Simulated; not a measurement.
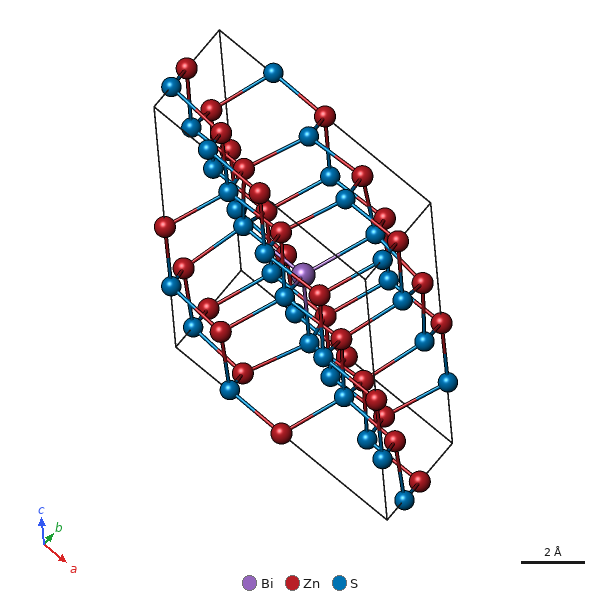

An orthographic ball-and-stick view of the structure, slightly off an axis. Lines trace the edges of the supercell. The host is ZnS, in a cell of 32 sites, and the cell carries a charge of +1.

Question: How does this supercell depart from the perfect host?

Answer: Bismuth on a zinc site (a substitutional impurity). It is bonded to four S in a tetrahedral arrangement at about 2.7 Å.

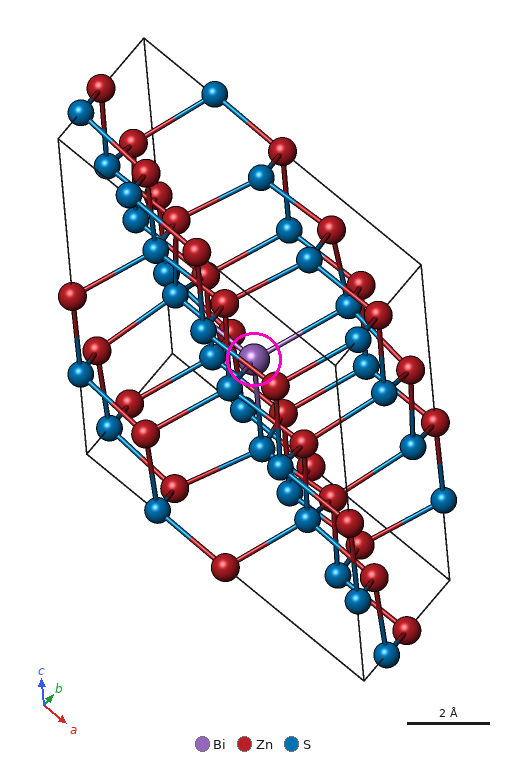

The same cell with a ring at the defect's site.

The atoms were relaxed in the host's cell with DFT PBE, scalar-relativistic, plane waves, PAW.

Cost: the PBE relaxation behind this (32 atoms in its input) took 25 s of wall time on 8 threads of Arm Neoverse V2, with a peak memory of 1.5 GiB. The machine was shared, and the program was a development build.
